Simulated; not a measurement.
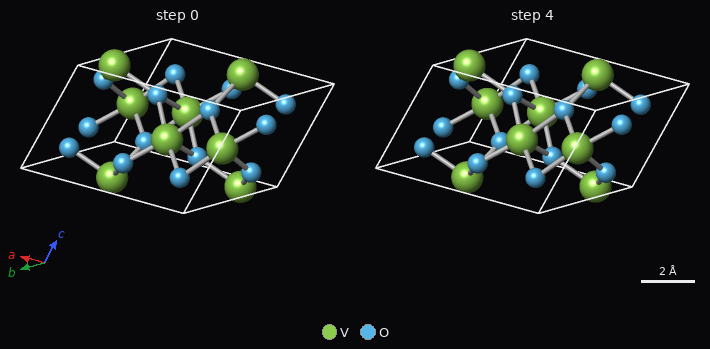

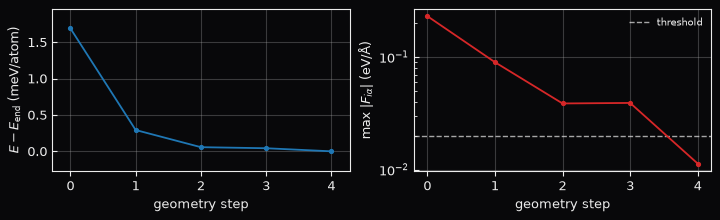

First and last geometry of a relaxation of a crystal of V₂O₃ (a generated structure, set up in C2/c), with the history of the run. A ball-and-stick model of the conventional cell (2 times the calculation's cell), seen from a free direction. Lengths and directions refer to the drawn axes.

The calculation used an electronic-structure code, DFT, PBE, plane-wave PAW, default files, scalar-relativistic.

The input:
```yaml
crystal:
  lattice:
    - [4.3892445009, -2.5504085334, 0.0]
    - [4.3892445009, 2.5504085334, 0.0]
    - [-3.0767703666, 0.0, 4.7410594633]
  atoms:
    - { symbol: V, position: [0.1610693378, 0.6581840457, 0.9742937557], spin: 2.0 }
    - { symbol: V, position: [0.3418159543, 0.8389306622, 0.5257062443], spin: 2.0 }
    - { symbol: V, position: [0.8389306622, 0.3418159543, 0.0257062443], spin: 2.0 }
    - { symbol: V, position: [0.6581840457, 0.1610693378, 0.4742937557], spin: 2.0 }
    - { symbol: O, position: [0.9256187, 0.7518173698, 0.2471659232] }
    - { symbol: O, position: [0.2481826302, 0.0743813, 0.2528340768] }
    - { symbol: O, position: [0.0743813, 0.2481826302, 0.7528340768] }
    - { symbol: O, position: [0.7518173698, 0.9256187, 0.7471659232] }
    - { symbol: O, position: [0.4278903575, 0.5721096425, 0.75] }
    - { symbol: O, position: [0.5721096425, 0.4278903575, 0.25] }
magnetization:
  spin_polarized: true
kpoints:
  mp_grid: { grid: [9, 9, 8] }
scf:
  occupations: { method: fermi_dirac, width: 0.05 }
hamiltonian:
  xc: pbe
  pseudopotentials: { kind: paw }
output:
  forces: true
  stress: true
  populations: true
  efg:
    quadrupole_moments_barn: { V: -0.052, O: -0.02558 }
    contact_densities: true
relax:
  f_tol: 0.02
  max_steps: 60
```

Run as
```bash
dft run input.yaml --threads 4 --pin off --max-ram 8192MiB --backend cpu --events-out ev --progress --plain --runs-dir out
```

Question: What do the curves and the structures tell?

Answer: It converged. The largest moves, 0.025 Å, are those of O5, O6, O7 and O8. O6 goes along [−2 −3 −1]. Largest moves by element: O 0.025 Å, V 0.014 Å. The cell stays as it was. Among the contacts that change: V1–V2 2.617 → 2.640 Å, V1–O6 2.068 → 2.049 Å, V1–V3 2.971 → 2.987 Å, V1–O10 2.095 → 2.082 Å. The space group stays C2/c (No. 15). After 4 geometry steps the energy has fallen by 1.7 meV per atom. The largest force component goes from 0.23 to 0.011 eV/Å. The run may lie on a higher electronic state than the lowest, so the end point isn't shown to be the ground-state structure.

```csv
step,"E − E(0), meV/atom","largest force component, eV/Å"
0,0.00,0.2310
1,-1.40,0.0901
2,-1.63,0.0387
3,-1.65,0.0391
4,-1.69,0.0113
```

Cost: the run behind this (10 atoms in its input) needed 2.3 min of wall time on 4 threads of Intel Xeon Platinum 8488C (Sapphire Rapids), with a peak memory of 2.4 GiB. The host was shared with other jobs. The program was a development build.
